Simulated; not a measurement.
Consider WN$_{2}$.

Input

```
crystal:
  lattice:
    - [2.9164117219, 0.0, 0.0]
    - [-1.4582058609, 2.525686639, 0.0]
    - [0.0, 0.0, 3.90110873]
  atoms:
    - { symbol: W, position: [0.6666666667, 0.3333333333, 0.5] }
    - { symbol: "N", position: [1.0, 0.0, 0.81824904] }
    - { symbol: "N", position: [1.0, 0.0, 0.18175096] }
basis:
  ecutwfc: 420
kpoints:
  mp_grid: { grid: [12, 12, 8] }
hamiltonian:
  xc: pbesol
scf:
  occupations: { method: gaussian, width: 0.05 }
output:
  forces: true
  stress: true
  eigenvalues: true
  write_density: true
  write_potential: true
  elf: true
  volumetric_format: npy
```

Launched as:

```sh
dft run input.yaml --threads 1 --pin off --max-ram 2560MiB --backend cpu --events-out ev --progress --plain --runs-dir out
```

Below, planes, directions and counts refer to the conventional cell (a = 2.92 Å, b = 2.92 Å, c = 3.90 Å, α = 90.00°, β = 90.00°, γ = 120.00°).

Space group P-6m2; a cell that goes back to a database of computed crystals (as listed there, or changed since), not necessarily the ambient phase; computed pressure about −6 GPa in this cell.

The calculation used DFT PBEsol, scalar-relativistic, plane waves, PAW.

### Predict the valence pseudo-density and electron localisation function between the atoms.

N–N (1.42 Å): ρ is about 2.1 e/Å³ halfway; the ELF peaks at about 0.85 between the atoms; a covalent bond.
W–N (2.09 Å): the density is about 0.79 e/Å³ at the midpoint; the ELF peaks at about 0.85 in the valence shell of N, 0.7 Å from its nucleus, and is about 0.25 at the midpoint.

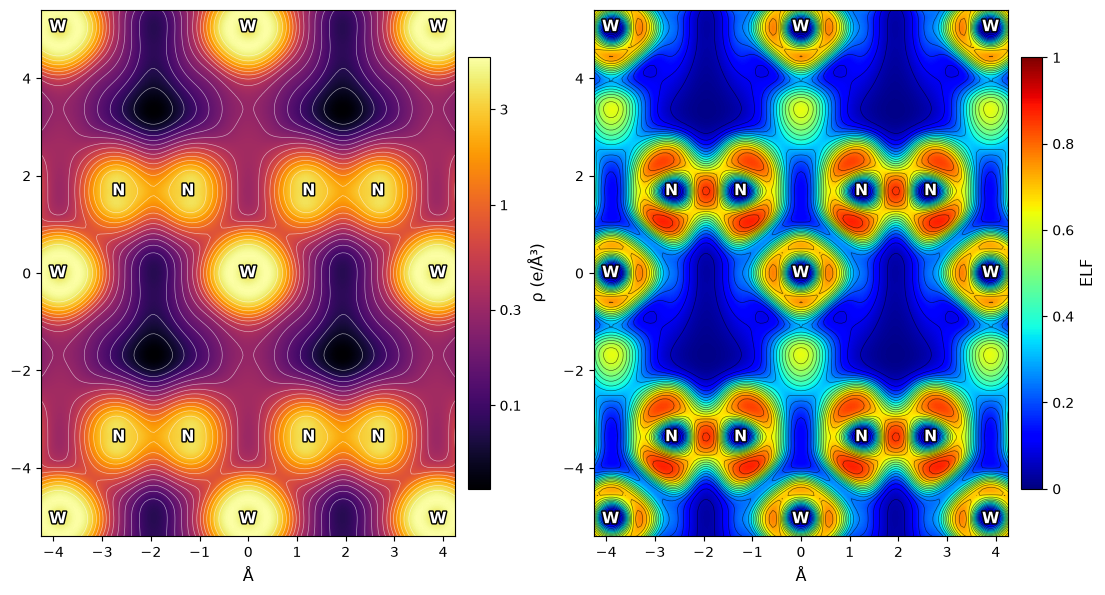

Computed valence pseudo-density and electron localisation function on the (110) plane of the conventional cell, in this order. 

The density is the valence pseudo-density of a PAW calculation; it isn't the true density close to the nuclei.

The PBEsol single point behind this (3 atoms in its input) needed 5 s of wall time on one thread of Intel Xeon Platinum 8259CL (Skylake/Cascade Lake), with a peak memory of 0.4 GiB. The host was shared, so the time is rough. The program was a development build.
